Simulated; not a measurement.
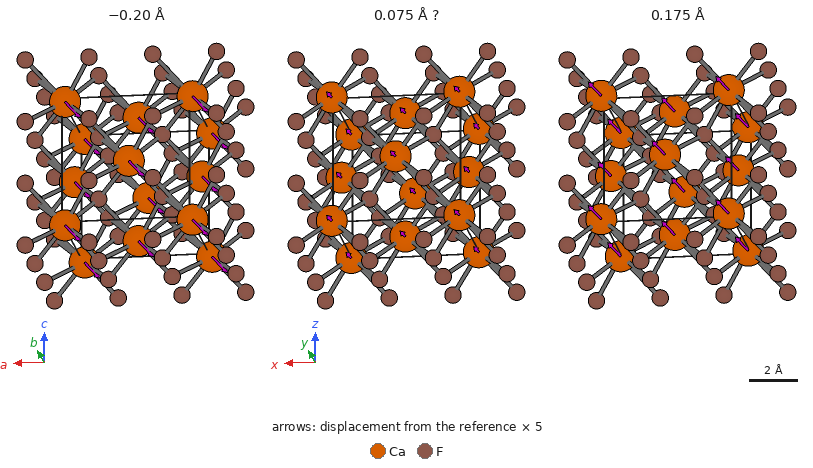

Crystalline CaF2 (Fm-3m): the whole Ca sublattice is shifted rigidly, along Cartesian [1 1 1], all else fixed. A ball-and-stick model of the conventional cell (4 times the calculation's cell), seen from a free direction. Purple arrows: displacements from the reference. Lengths and directions refer to the drawn axes.

These are results of DFT r2SCAN, scalar-relativistic, plane waves, PAW, not measurements. (plane-wave cutoff 500 eV; k-point mesh 8 × 8 × 8; occupations gaussian; smearing width 0.05 eV; no spin polarisation). Energies (free energies at the smearing named) are counted from the cell as listed in its source, which wasn't relaxed.

```csv
displacement (Å),E − E(ref) (meV/cell)
−0.200,99.5
−0.100,23.5
0.000,0.0
0.025,1.4
0.050,5.8
0.075,?
0.125,37.1
0.150,54.1
0.175,74.8
```

Question: Fill in the missing row.

Answer: A straight line between the two neighbours gives 16.2 meV/cell. A cubic through the four nearest rows (0.025, 0.050, 0.125, 0.150) gives, with Lagrange weights, (−0.3000)(1.4) + (1.0000)(5.8) + (0.5000)(37.1) + (−0.2000)(54.1) = 13.1 meV/cell. The calculation gives 13.1 meV/cell, so the cubic is right to the digits shown and the straight line 3.1 meV/cell too high, as the curve bends upwards here.

The whole profile:

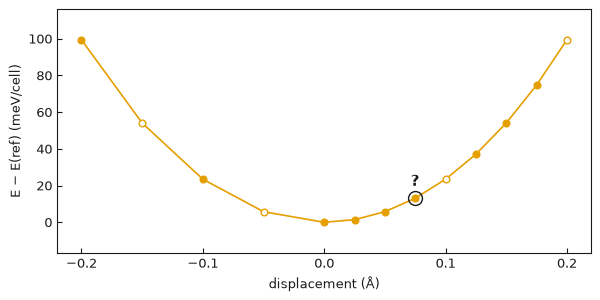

Cost: 9 of the runs behind this (r2SCAN single point; inputs of 3 atoms) took 2.6 to 16 s of wall time each (median 13 s), on one thread of Arm Neoverse V2 or Intel Xeon at 2.5 GHz (Skylake/Cascade Lake). Launch command: `dft run input.yaml --threads 1 --pin off --max-ram 2560MiB --backend cpu --events-out ev --progress --plain --runs-dir out`. The hosts were shared, and the program was a development build.
